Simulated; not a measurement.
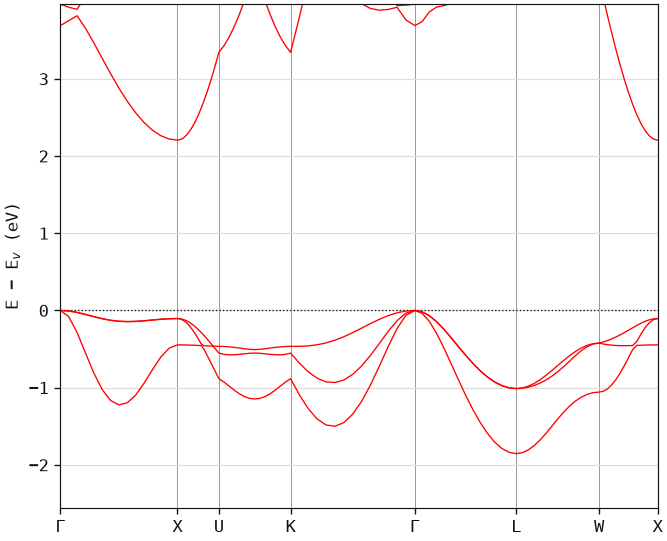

Band structure. Energies are counted from the top of the valence band. The path runs straight from each named point to the next.

Structure: BaS, space group Fm-3m (No. 225), 2 atoms in the cell.

DFT, PBE, PAW with the program's default frozen-core files, scalar-relativistic, no spin polarisation, 7×7×7 k mesh, 420 eV cutoff, Fermi-Dirac smearing of 0.01 eV.

**Metal, semiconductor or insulator, and what is the gap?**

The material is gapped. The gap along this path is 2.21 eV and indirect, from the valence-band top at Γ to the conduction-band bottom at X; the smallest direct gap is 2.31 eV, at X.

**What are the direct gaps at U, K and Γ?**

The direct gaps are 3.81 eV at U, 3.81 eV at K and 3.69 eV at Γ.

**How many bands meet at the valence-band top?**

Three bands meet at the valence-band top at Γ: it is triply degenerate (spin aside).

The run behind this (2 atoms in its input) needed 14 s of wall time on one thread of Arm Neoverse V1, with a peak memory of 0.37 GiB. The host was shared with other jobs. The program was a development build.
